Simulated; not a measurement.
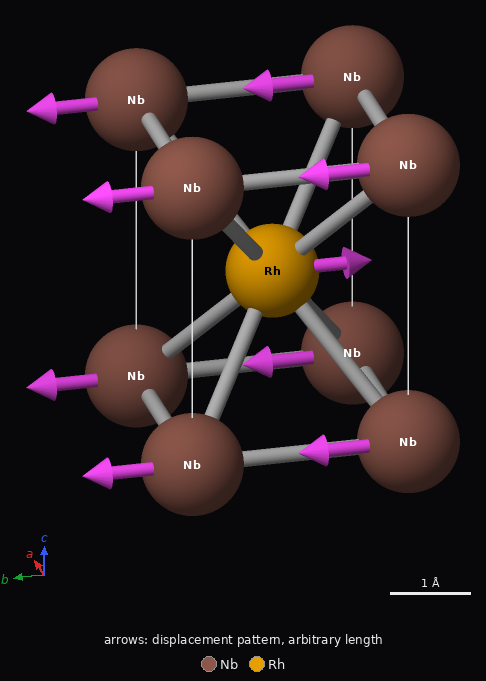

Lattice vibrations of solid NbRh relaxed at 2 GPa, space group P4/mmm (No. 123), at the zone centre. The optical levels lie at 161 (×2), 227 cm⁻¹. One mode is drawn. The pink arrows are the displacements of the atoms (eigenvector over the root of the mass), of arbitrary overall length and sign. The picture is a ball-and-stick view of the cell of the calculation, seen from a free direction.

Level of theory: DFT LDA, scalar-relativistic, plane waves, PAW. Settings: plane-wave cutoff 420 eV; k-point mesh 16 × 16 × 12; occupations fermi dirac; smearing width 0.15 eV; target pressure 2 GPa; no spin polarisation.

The frequencies depend somewhat on the k-mesh and the smearing.

Question: Which of these frequencies is the drawn mode's?

Answer: The level at 161 cm⁻¹. This is the E_u mode (doubly degenerate; one member of the set is drawn), the lowest optical level, infrared-active by symmetry. The Nb sublattice moves against the Rh sublattice, along b; the kinetic energy is shared as Nb 53 %, Rh 47 %. In this calculation the crystal has no gap, so free carriers would screen its infrared response.

Time and hardware: the LDA phonon run behind this took 1.7 min of wall time on one thread of Arm Neoverse V2, with a peak memory of 1.2 GiB. The command was `dft run input.yaml --threads 1 --pin off --max-ram 3072MiB --backend cpu --events-out ev --progress --plain --runs-dir out`. The host was shared with other jobs. The program was a development build.
